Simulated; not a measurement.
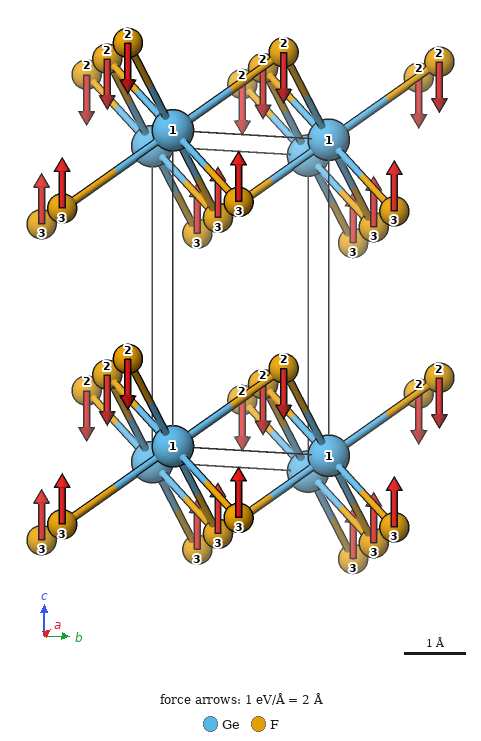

A changed version of a symmetric starting cell of GeF2 (made from another compound by putting F in place of I), with the computed forces as red arrows. Besides, all lengths are scaled by +1.9 % (volume +5.7 %). The picture is a ball-and-stick view of the cell of the calculation, seen from a free direction.

The calculation used DFT PBEsol, scalar-relativistic, plane waves, PAW. Settings: plane-wave cutoff 420 eV; k-point mesh 9 × 9 × 6; occupations gaussian; smearing width 0.02 eV; no spin polarisation.

Q: Where do the forces point?

A: The atoms keep their fractional coordinates. No relaxation follows. The starting cell wasn't computed here and needn't be at equilibrium, so the pressure needn't be due to the change alone. Some distances before and after: F–Ge 2.203 → 2.245 Å. The space group stays P-3m1 (No. 164). The pressure is 3.7 GPa (not all of it need come from the change, since the unchanged cell can be under pressure at this level too). The principal stresses (compression positive) are −3.4 GPa along c and 7.3 GPa across it. The largest forces, 0.43 eV/Å, act on F2 and F3; on F2 it points along −c.

The PBEsol single point behind this (3 atoms in its input) needed 2.1 s (wall time) on one thread (processor not recorded). The program was a development build.
